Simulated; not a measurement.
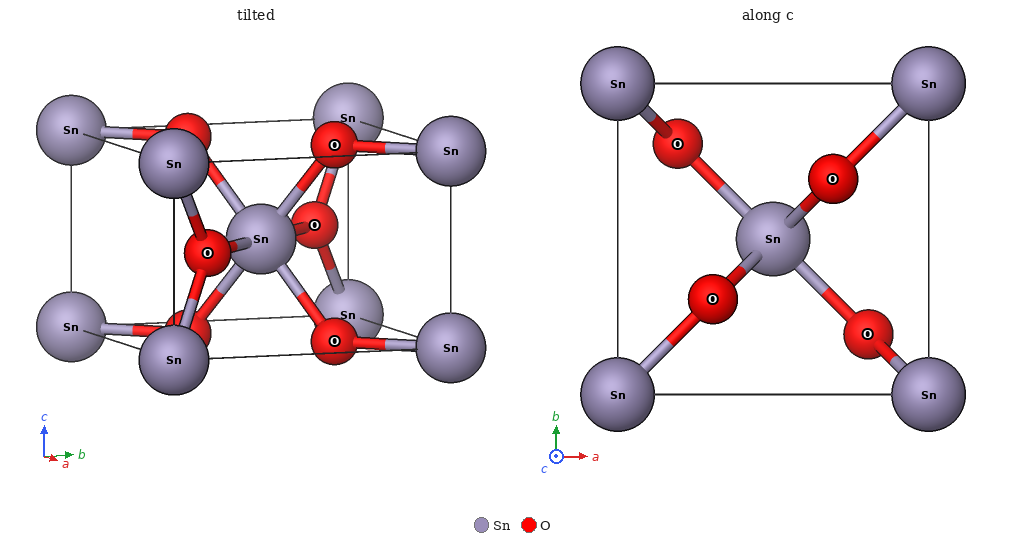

The crystal in a ball-and-stick representation, seen slightly off an axis and along the c axis. The lines enclose the conventional unit cell; boundary atoms appear with their images.

Counted as bonded: O–Sn up to 2.63 Å (cut-off distances).

What composition does the cell have?

SnO2. The cell holds 2 Sn, 4 O, counting shared atoms by their share.

Identify the Bravais lattice.

Primitive tetragonal.

Give the space group.

P4_2/mnm (No. 136), with Sn on 2a and O on 4f.

Name the structure type.

Rutile.

Which atoms are bonded to Sn?

Each Sn has six O in a distorted octahedral arrangement.

Describe the bonded network.

The bonds build a three-dimensional framework.

Starting structure: a structure listed in the Materials Project. What is shown is the relaxed result from DFT PBE, scalar-relativistic, plane waves, PAW.

The PBE cell relaxation behind this (6 atoms in its input) took 8.8 s (wall time) on 8 threads of Arm Neoverse V1, with a peak memory of 0.52 GiB. The host was shared, so the time is rough. The program was a development build.
